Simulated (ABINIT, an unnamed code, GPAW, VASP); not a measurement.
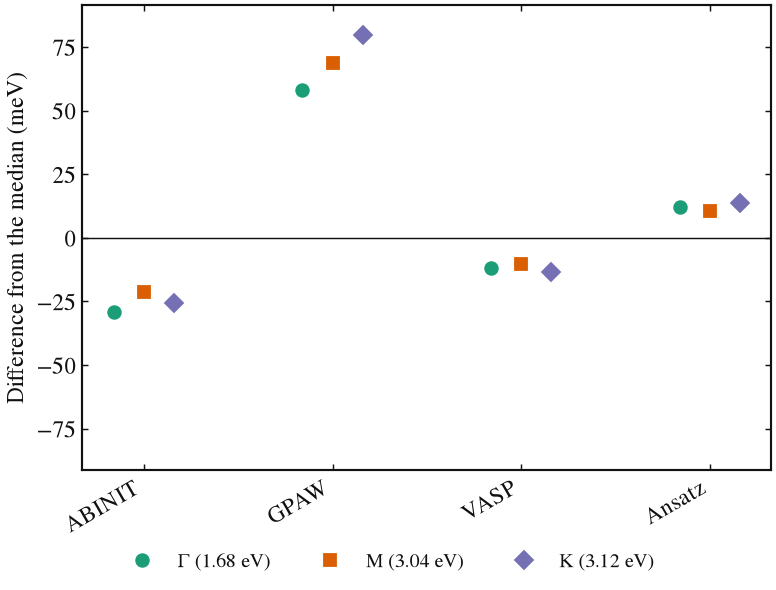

Direct gap at each named k point, for SrBi2O6, space group P-31m, 9 atoms in the cell; a = 5.541 Å, c = 5.340 Å (hexagonal axes). Four programs ran PBE (no spin polarisation, no spin-orbit coupling) on the same cell and 6×6×5 k mesh. The plot shows each result less the median of the plane-wave runs, which the legend gives. The cell is at 5 GPa in the unnamed code. The smallest gap over all k points computed is less than these values: 1.45 eV in the unnamed code, from the valence top at a point off the named ones to the conduction bottom at Γ.

Question: How well do the programs agree?

Answer: The plane-wave programs (unnamed code, GPAW, VASP and ABINIT) agree within 105 meV at these points.

```
program         kind  valence electrons  Γ (eV)  M (eV)  K (eV)
 ABINIT  plane waves                 76   1.649   3.023   3.098
   GPAW  plane waves                 76   1.736   3.113   3.203
   VASP  plane waves                 76   1.666   3.034   3.110
 unnamed  plane waves                 76   1.690   3.055   3.137
```

Settings. JTH PAW PBE v2.0, 626 eV cutoff, Fermi-Dirac smearing of 0.05 eV (ABINIT). GPAW PAW data sets (gpaw-data 1.2.1), 800 eV cutoff, Fermi-Dirac smearing of 0.05 eV (GPAW 26.7.0). VASP PAW PBE potentials, release 64 (Bi_d, Sr_sv, O), 520 eV cutoff, Fermi-Dirac smearing of 0.05 eV (VASP 6.6.1). Unnamed-code PAW, 420 eV cutoff, Fermi-Dirac smearing of 0.05 eV (unnamed code).

Spin-orbit coupling is left out, which matters for Bi.

How long it took:

- unnamed code: 11 s of wall time on 4 threads of an Intel Xeon at 2.7 GHz, started by `dft run input.yaml --threads 4 --pin off --max-ram 11264MiB --backend cpu --events-out ev --progress --plain --runs-dir out`.
- GPAW: on 1 thread of an Intel Xeon at 2.7 GHz, started by `OMP_NUM_THREADS=1 python run.py`.
- VASP: on 1 core of an Intel Xeon Platinum 8259CL (Skylake/Cascade Lake), started by `mpirun -np 1 vasp_std > vasp.out`.
- ABINIT: on 1 thread of an Intel Xeon 6975P-C (Granite Rapids), started by `abinit run.abi > log 2>&1`.

Each time is that of a single run on a shared host, so it is rough. A time includes anything else that the run computed. The unnamed code was a development build.
